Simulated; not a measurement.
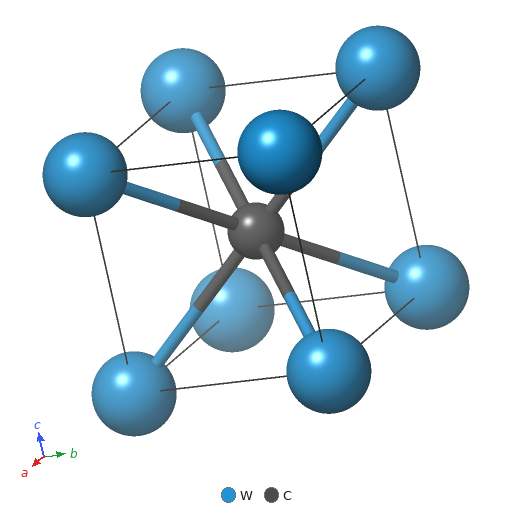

System: WC, space group Fm-3m (No. 225). The picture shows the cell.

Structure:
```xyz
2
Lattice="0.0000 2.1927 2.1927 2.1927 0.0000 2.1927 2.1927 2.1927 0.0000" Properties=species:S:1:pos:R:3 pbc="T T T"
W     0.0000    0.0000    0.0000
C     2.1927    2.1927    2.1927
```

Method: all atoms of one element of a crystal moved along a line, all else fixed, by plane-wave density functional theory with PAW datasets, free energies less that of the undisturbed cell, pressure positive in compression; scalar-relativistic. Level: r2SCAN, no spin polarisation.

- wave cutoff: 500 eV
- k mesh: 18×18×18
- occupations: Gaussian
- smearing width: 0.15 eV
- k shift: (0, 0, 0) (mesh steps)
- start: as given
- moved element: W
- direction: (0, −0.7071, −0.7071) (Cartesian unit vector)

The points at displacement −0.15, −0.05, 0.1 and 0.2 follow from computed ones by symmetry.

Describe the result: the energy change, force along the direction (sum over moved atoms) and pressure against displacement. The displacement takes the values −0.200, −0.150, −0.100, −0.050, 0.000, 0.025, 0.050, 0.075, 0.100, 0.125, 0.150, 0.175, 0.200 Å.

The energy rises on both sides of the starting structure, which is therefore the lowest of these points. The energy change is 0.1285 eV/cell at displacement −0.200 Å and 0.1285 eV/cell at 0.200 Å; the lowest computed point is at displacement 0.000 Å (0.0000 eV/cell), and no other minimum shows. The force along the direction (sum over moved atoms) falls from 1.42 eV/Å at displacement −0.200 Å to −1.42 eV/Å at 0.200 Å, and changes sign near 0.000 Å. The pressure goes from 1.064 GPa at displacement −0.200 Å to 1.064 GPa at 0.200 Å, not monotonically, with a low of −5.246 GPa at 0.000 Å, and changes sign near −0.181 Å and 0.182 Å.

```
displacement (Å)  energy change (eV/cell)  force along the direction (sum over moved atoms) (eV/Å)  pressure (GPa)
          -0.200                   0.1285                                                     1.42           1.064
          -0.150                   0.0679                                                     1.00          -1.719
          -0.100                   0.0281                                                     0.60          -3.688
          -0.050                   0.0066                                                     0.27          -4.855
           0.000                   0.0000                                                     0.00          -5.246
           0.025                   0.0016                                                    -0.13          -5.148
           0.050                   0.0066                                                    -0.27          -4.855
           0.075                   0.0152                                                    -0.43          -4.371
           0.100                   0.0281                                                    -0.60          -3.688
           0.125                   0.0455                                                    -0.80          -2.805
           0.150                   0.0679                                                    -1.00          -1.719
           0.175                   0.0956                                                    -1.21          -0.428
           0.200                   0.1285                                                    -1.42           1.064
```

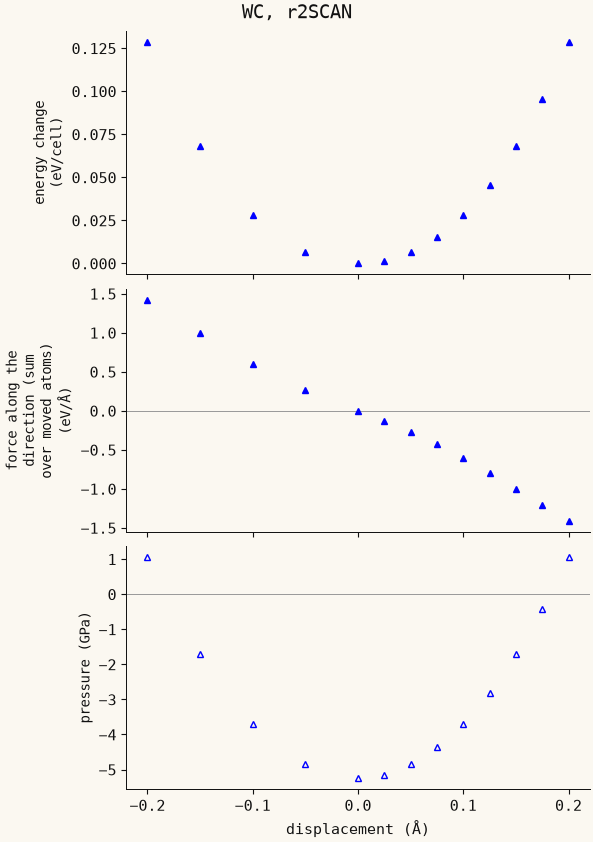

Keep in mind: reference crystal is not relaxed.

Timing: 9 of the runs behind this (r2SCAN single point; inputs of 2 atoms) needed 12 to 97 s of wall time each (median 59 s), on one thread of Intel Xeon at 2.7 GHz. Launch command: `dft run input.yaml --threads 1 --pin off --max-ram 2560MiB --backend cpu --events-out ev --progress --plain --runs-dir out`. The hosts were shared with other jobs. The program was a development build.
